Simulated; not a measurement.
# A series of single points on K2Te

System: K2Te (Fm-3m, 3 atoms in the cell).
Method: DFT PBE, scalar-relativistic, plane waves, PAW, no spin polarisation.

The 7 runs differ only in the geometry, by an even scaling of the cell at fixed fractional positions. The structure derives from an entry of the Crystallography Open Database.

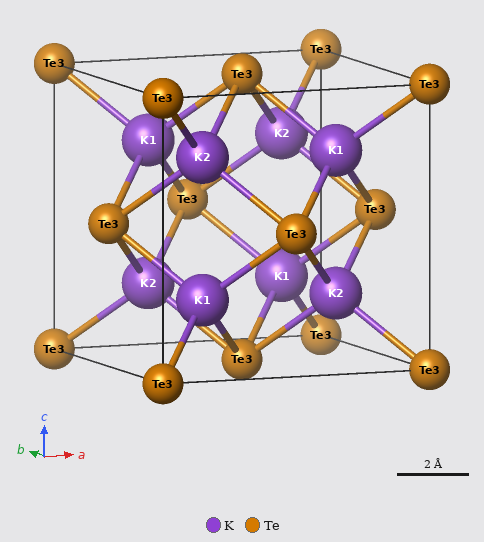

Figure 1. The structure of run 4 (ball-and-stick view of the cell 4 times as large as that of the calculation, set on its symmetry axes, seen slightly off an axis; atoms are numbered from 1 in the order of the input).

## Input of run 4
```yaml
crystal:
  lattice:
    - [0.0, 4.0733456419, 4.0733456419]
    - [4.0733456419, 0.0, 4.0733456419]
    - [4.0733456419, 4.0733456419, 0.0]
  atoms:
    - { symbol: K, position: [0.25, 0.25, 0.25] }
    - { symbol: K, position: [0.75, 0.75, 0.75] }
    - { symbol: Te, position: [0.0, 0.0, 0.0] }
basis:
  ecutwfc: 420
kpoints:
  mp_grid: { grid: [6, 6, 6] }
hamiltonian:
  xc: pbe
scf:
  occupations: { method: gaussian, width: 0.02 }
output:
  forces: true
  stress: true
  eigenvalues: true
```

Command:
```bash
dft run input.yaml --threads 1 --pin off --max-ram 2560MiB --backend cpu --events-out ev --progress --plain --runs-dir out
```

Run 2 differs from it as follows:
```diff
-    - [0.0, 4.0733456419, 4.0733456419]
-    - [4.0733456419, 0.0, 4.0733456419]
-    - [4.0733456419, 4.0733456419, 0.0]
+    - [0.0, 3.9875653744, 3.9875653744]
+    - [3.9875653744, 0.0, 3.9875653744]
+    - [3.9875653744, 3.9875653744, 0.0]
```

## Results, with one run withheld

```tsv
run	volume per atom (Å³)	free energy per atom, from the lowest run given (meV)	pressure (GPa)	gap on the mesh (eV)
1	40.876	33.23	2.23	2.44
2	42.270	?	?	?
3	43.664	6.29	0.94	2.29
4	45.057	0.36	0.44	2.21
5	47.844	0.00	−0.35	2.07
6	49.238	4.45	−0.66	2.01
7	51.096	14.17	−1.00	1.93
```

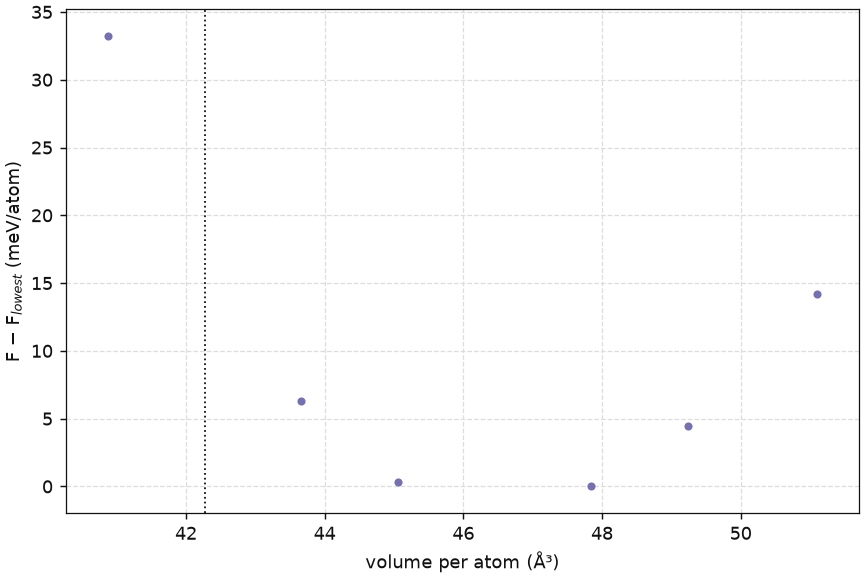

Figure 2. Free energy per atom of the runs given; the dotted line marks run 2.

What should run 2 give?

A cubic polynomial in V^(−2/3) (the Birch–Murnaghan form), fitted to the 6 runs given, misses them by under 0.01 meV per atom. With x = V^(−2/3) − 0.07781 Å⁻², it reads F = −1.3787 + 660.69 x + 7.1472e+05 x² + 1.8017e+06 x³ (meV per atom). At run 2 it gives 16.96 meV per atom, and the run itself gives 16.96. The slope of the fit gives a pressure −dF/dV of 1.53 GPa there, and the run prints 1.53 GPa. The fit has its minimum at 46.487 Å³ per atom, where V d²F/dV² gives 13.1 GPa: the bulk modulus at this level, since symmetry fixes the shape and the positions. The gap on the mesh goes, without turning, from 2.44 eV in run 1 to 1.93 eV in run 7; run 2 has 2.36 eV. These are gaps of this functional on this mesh, which can miss the band edges; they aren't the measured gap.

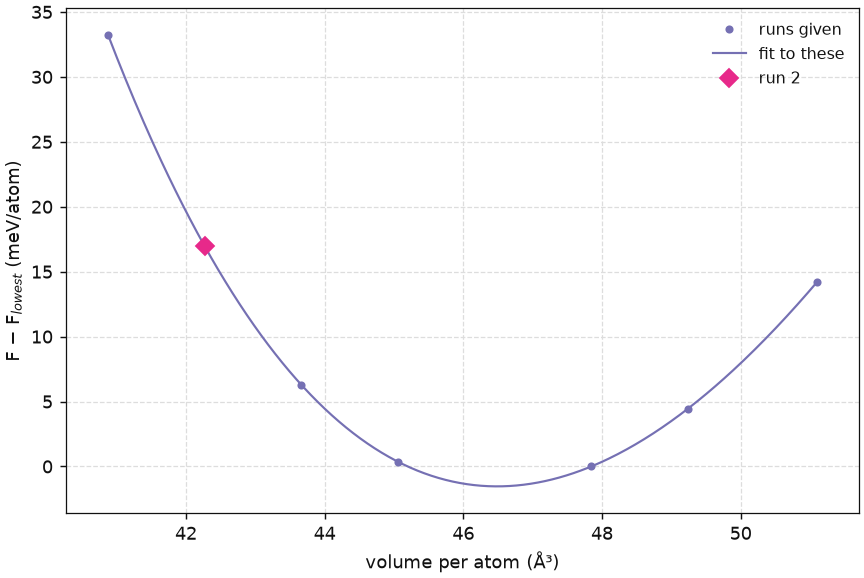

Figure 3. The fit and the withheld run.

## Output, shortened to warnings, some set-up lines, iterations and results (run 2)
```
Basis set: ecut = 420 eV, 2445 PW (Γ), exchange–correlation on 80×80×80 points (8 copies of the dense FFT grid, shifted against one another)
Symmetry: 48 space group operations
k-points: 16 of 216
Initial density: superposition of atomic densities (neutral atoms: chi_scale 0, normalization atom), corrected by the library's trained network
[...]
SCF iter   1: F=—  HF=-10058.580171 eV  |F-HF|=—  |Δ(HF+E_count)|=         —  Δρ=3.33e-4  dr2=2.11e-4  ethr=1.77e-3  ⟨swp⟩=7.1  Hψ=1800  notcnv=0
SCF iter   2: F=—  HF=-10058.578812 eV  |F-HF|=—  |Δ(HF+E_count)|=   1.36e-3  Δρ=2.72e-4  dr2=1.45e-4  ethr=6.20e-7  ⟨swp⟩=2.9  Hψ=921  notcnv=0
SCF iter   3: F=—  HF=-10058.578882 eV  |F-HF|=—  |Δ(HF+E_count)|=   7.05e-5  Δρ=1.33e-4  dr2=2.84e-5  ethr=4.25e-7  ⟨swp⟩=2.2  Hψ=617  notcnv=0
SCF iter   4: F=—  HF=-10058.579024 eV  |F-HF|=—  |Δ(HF+E_count)|=   1.41e-4  Δρ=7.77e-5  dr2=5.96e-6  ethr=8.37e-8  ⟨swp⟩=2.1  Hψ=660  notcnv=0
SCF iter   5: F=—  HF=-10058.579021 eV  |F-HF|=—  |Δ(HF+E_count)|=   2.26e-6  Δρ=4.48e-5  dr2=2.55e-6  ethr=1.75e-8  ⟨swp⟩=2.0  Hψ=559  notcnv=0
SCF iter   6: F=-10058.579020 eV  HF=-10058.579020 eV  |F-HF|=4.51e-9  |Δ(HF+E_count)|=   1.46e-6  Δρ=1.49e-6  dr2=1.56e-9  ethr=2.94e-10  ⟨swp⟩=5.4  Hψ=1825  notcnv=0
SCF 1 converged in 6 iterations: F = -10058.579020 eV  dr2 = 1.56e-9
SCF converged after 6 iterations
Free energy (F): -10058.579020 eV
Harris-Foulkes:  -10058.579020 eV  (|F-HF|=4.51e-9)
Internal energy: -10058.579020 eV  (E = F + TS)
E sigma→0 (E₀):  -10058.579020 eV
Fermi energy:    4.186981 eV
--- Per-component energies (eV) ---
  E_band       = -530.247328
  E_kinetic    = 690.508146
  E_local      = -3009.657367  (includes V_loc(G=0)·N_el)
  E_nonlocal   = -284.080787
  E_hartree    = 1473.785592
  E_xc         = -395.707510
  E_vxc        = -435.388439  (∫ρ·V_xc dr)
  E_paw        = -6226.881476  (= ΣΔE_a)
  E_vpaw       = -439.198856  (= ΣTr[D̂ρ^β])
  E_aug_tail   = -0.000196  (compensation charges beyond the density's cutoff)
  E_ewald      = -2306.545420
  E_smearing   = -0.000000  (= −TS)
  E_closure    = 0.000000  (closes the sum)
  Σ components = -10058.579020   (vs F -10058.579020, Δ=0.00e0)
--- Forces (eV/Å), atoms counted from 1 ---
  atom   1  K     -0.00000000     0.00000000     0.00000000
  atom   2  K     -0.00000000     0.00000000     0.00000000
  atom   3  Te    -0.00000000     0.00000000    -0.00000000
  max |Σ_I F_I| component: 1.39e-17 eV/Å
--- Stress (GPa, compression-positive) ---
        1.531127       0.000000       0.000000
        0.000000       1.531127       0.000000
        0.000000      -0.000000       1.531127
  P = ⅓ Tr σ = 1.5311 GPa (15.311 kbar)
```

Cost: 7 timed runs behind this (PBE single point; inputs of 3 atoms) took 2.9 to 4.9 s of wall time each (median 3.3 s), on one thread of Intel Xeon Platinum 8259CL (Skylake/Cascade Lake). The hosts were shared with other jobs. The program was a development build.
